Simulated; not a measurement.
Li5NbO5

```cif
data_structure
_symmetry_space_group_name_H-M 'P 1'
_symmetry_Int_Tables_number 1
_cell_length_a 9.6485
_cell_length_b 4.0080
_cell_length_c 5.7768
_cell_angle_alpha 90.000
_cell_angle_beta 108.748
_cell_angle_gamma 90.000
_cell_volume 211.54
loop_
_atom_site_label
_atom_site_type_symbol
_atom_site_fract_x
_atom_site_fract_y
_atom_site_fract_z
_atom_site_occupancy
Li1 Li 0.21117 0.50000 0.34325 1
Li2 Li 0.71117 0.00000 0.34325 1
Li3 Li 0.19058 0.50000 0.86211 1
Li4 Li 0.69058 0.00000 0.86211 1
Li5 Li 0.00000 0.00000 0.50000 1
Li6 Li 0.50000 0.50000 0.50000 1
Li7 Li 0.30942 0.00000 0.13789 1
Li8 Li 0.80942 0.50000 0.13789 1
Li9 Li 0.28883 0.00000 0.65675 1
Li10 Li 0.78883 0.50000 0.65675 1
Nb1 Nb 0.00000 0.00000 0.00000 1
Nb2 Nb 0.50000 0.50000 0.00000 1
O1 O 0.35361 0.50000 0.17383 1
O2 O 0.85361 0.00000 0.17383 1
O3 O 0.34234 0.50000 0.68178 1
O4 O 0.84234 0.00000 0.68178 1
O5 O 0.00000 0.50000 0.00000 1
O6 O 0.50000 0.00000 0.00000 1
O7 O 0.15766 0.00000 0.31822 1
O8 O 0.65766 0.50000 0.31822 1
O9 O 0.14639 0.00000 0.82617 1
O10 O 0.64639 0.50000 0.82617 1
```

Space group C2/m; a cell that goes back to a database of computed crystals (as listed there, or changed since), not necessarily the ambient phase.

Theory: DFT PBEsol, scalar-relativistic, plane waves, PAW.

The density is the valence pseudo-density of a PAW calculation; it isn't the true density close to the nuclei.

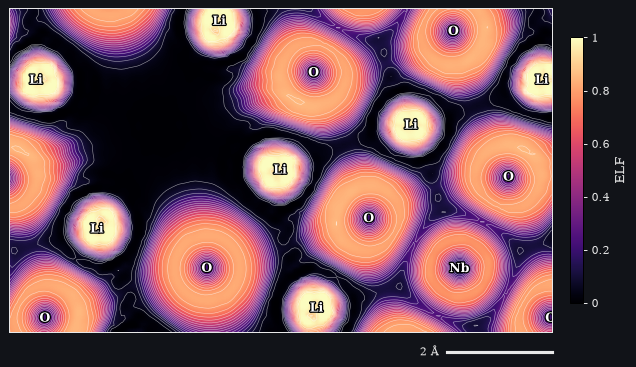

Figure 1. Electron localisation function on the (010) plane of the conventional cell.

> Read the bonding off the picture.

- The plane passes through Li, Nb and O nuclei.
- Li–O (1.93 Å): the ELF peaks at about 0.85 in the valence shell of O, 0.6 Å from its nucleus, and falls to about 0 next to Li; an ionic contact with no shared pair.
- Nb–O (1.97 Å): the ELF peaks at about 0.80 in the valence shell of O, 0.6 Å from its nucleus, and drops to about 0.25 between the two atoms: no localised pair shows between them.
- Li–O (1.97 Å): the ELF peaks at about 0.85 in the valence shell of O, 0.6 Å from its nucleus, and falls to about 0.05 next to Li; a closed-shell, largely ionic contact.
- Li–O (2.05 Å): the ELF peaks at about 0.80 in the valence shell of O, 0.6 Å from its nucleus, and falls to about 0 next to Li: a closed-shell, largely ionic contact.
- Li–O (2.11 Å): the ELF peaks at about 0.85 in the valence shell of O, 0.6 Å from its nucleus, and falls to about 0 next to Li; an ionic contact with no shared pair.
- The features right at Li and Nb lie inside the PAW spheres, where the map follows smoothed inner orbitals and isn't to be read closely.

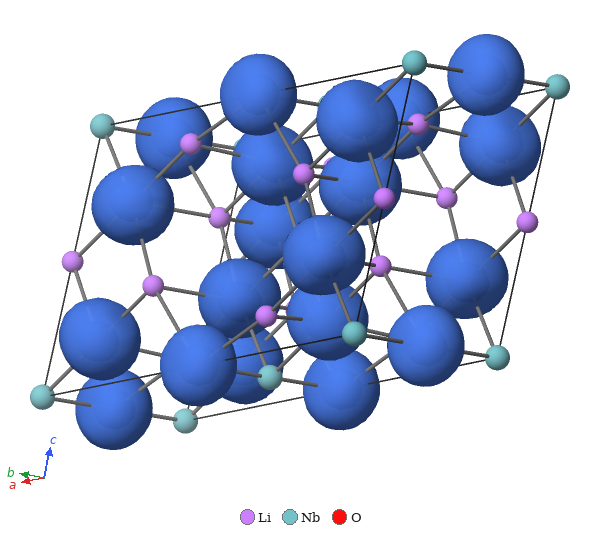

Figure 2. Isosurface of the electron localisation function at 0.75 (blue), seen at an oblique angle. Core shells and regions of very low density are left out. Sticks mark near contacts.

> Identify the bonds, lone pairs and shells in this picture.

At this value the surface marks out ten regions wrapped around O (the valence shell of each), counted in one cell of 22 atoms. Any copies at cell faces, edges or corners count once.

> Does the calculation give a band gap?

It is gapped, with a Kohn–Sham gap of 3.2 eV on the k-point mesh, an upper bound to the gap of this method.

A run of the PBEsol cell relaxation behind this (11 atoms in its input) took 69 s of wall time on 2 threads of Arm Neoverse V1, with a peak memory of 0.5 GiB. Launch command: `dft run input.yaml --threads 2 --pin off --max-ram 5120MiB --backend cpu --events-out ev --progress --plain --runs-dir out`. The host was shared, so the time is rough. The program was a development build.
